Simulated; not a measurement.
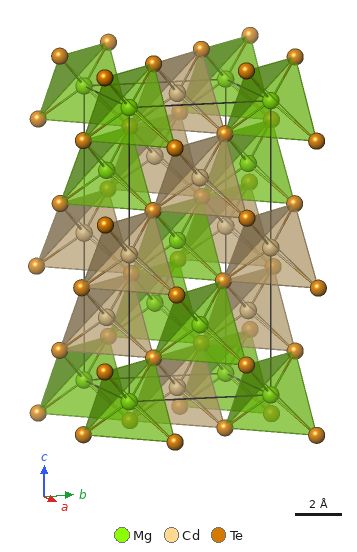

The starting point is a crystal of MgCdTe2 (set up in I-42d) in its unrelaxed database cell. A polyhedral model of the conventional cell (2 times the calculation's cell), seen slightly off an axis. Lengths and directions refer to the drawn axes.

Theory: DFT PBE, scalar-relativistic, plane waves, PAW. Set-up: plane-wave cutoff 420 eV; k-point mesh 6 × 6 × 6; occupations gaussian; smearing width 0.02 eV; no spin polarisation.

The variant: The cell is strained by −4.9 % along c and +1.1 % across it (volume −2.8 %) and the Te atoms are displaced by 0.36 Å relative to the cell. No relaxation follows.

**Predict the response.**

Energy change: +240 meV per atom. The pressure goes from 0.8 to 4.7 GPa. The principal stresses (compression positive) are 5.8 GPa along c and 4.2 GPa across it. The largest forces, 2.5 eV/Å, act on 4 Te atoms of the calculation's cell. The forces point straight back along the displacements (cosine −1.00). The gap on the k-mesh: 1.53 eV before, 1.29 eV after. Near-neighbour distances before and after: Cd–Te 2.843 → 2.622 Å, Mg–Te 2.800 → 2.996 Å. The space group stays I-42d (No. 122).

The changed structure in the same view:

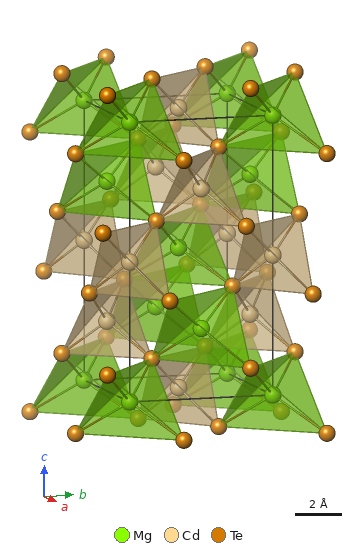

Cost: of two timed runs behind this (PBE single point; inputs of 8 atoms), the shorter took 70 s of wall time and the longer 78 s, on one thread of Arm Neoverse V2. Launch command: `dft run input.yaml --threads 1 --pin off --max-ram 2560MiB --backend cpu --events-out ev --progress --plain --runs-dir out`. The hosts were shared, and the program was a development build.
